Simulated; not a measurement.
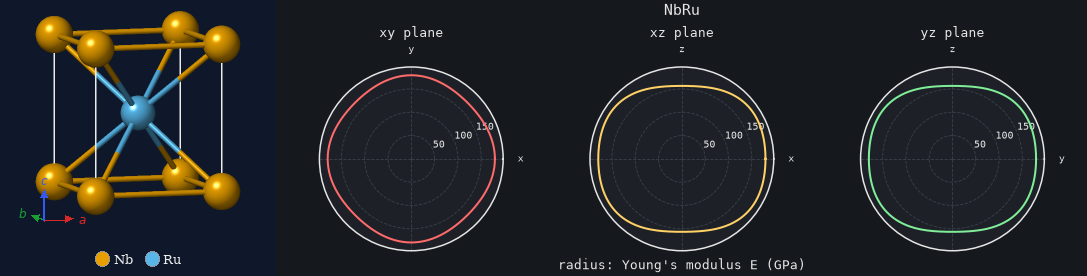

The plot gives the computed Young's modulus as a function of direction in the xy, xz and yz planes for NbRu, space group P4/mmm (No. 123). The cell is drawn beside the plot.

Starting cell:
```xyz
2
Lattice="2.9960 0.0000 0.0000 0.0000 2.9960 0.0000 0.0000 0.0000 3.3508" Properties=species:S:1:pos:R:3 pbc="T T T"
Nb    0.0000    0.0000    0.0000
Ru    1.4980    1.4980    1.6754
```

How it was computed, with an electronic-structure code: elastic stress-strain coefficients at zero temperature from small strains of the given cell, Voigt order xx yy zz yz xz xy, Cartesian axes of the cell vectors; plane waves with PAW datasets, Γ-centred k mesh. Level: LDA, no spin polarisation.

wave cutoff 420 eV; k mesh 14×14×12; occupations Fermi–Dirac; smearing width 0.15 eV; ions relaxed; strain amplitude 0.005.

This calculation gives: bulk modulus 278.7 GPa, shear modulus 62.9 GPa, least Young's modulus over all directions 156.6 GPa and largest 182.6 GPa.

Now the cell is compressed by 2.4 % in volume, to 14.68 Å³/atom, with its shape relaxed. Predict the effect.

The bulk modulus rises from 278.7 to 307.6 GPa (+10 %), the shear modulus rises from 62.9 to 67.8 GPa (+7.8 %), the least Young's modulus over all directions rises from 156.6 to 160.1 GPa (+2.2 %) and the largest rises from 182.6 to 199.0 GPa (+9.0 %). The shift of the bulk modulus amounts to a pressure derivative K′ = −d ln K/d ln V of 4.12.

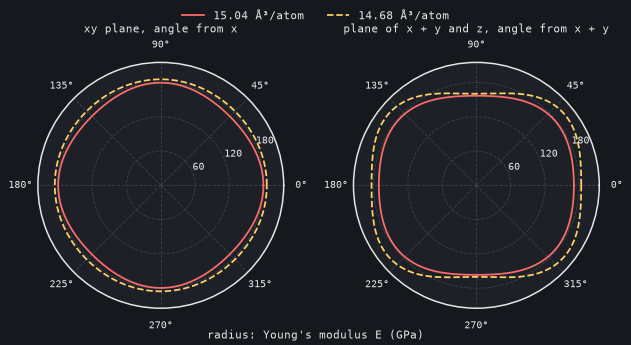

The two results together.

For both, limits of the calculation: metal sensitive to the k mesh.

Of two timed runs behind this (LDA elastic-constant; inputs of 2 atoms), the shorter needed 3.5 min of wall time and the longer 3.8 min, on one thread of Arm Neoverse V1. Launch command: `dft run input.yaml --threads 1 --pin off --max-ram 3072MiB --backend cpu --events-out ev --progress --plain --runs-dir out`. The hosts were shared with other jobs. The program was a development build.
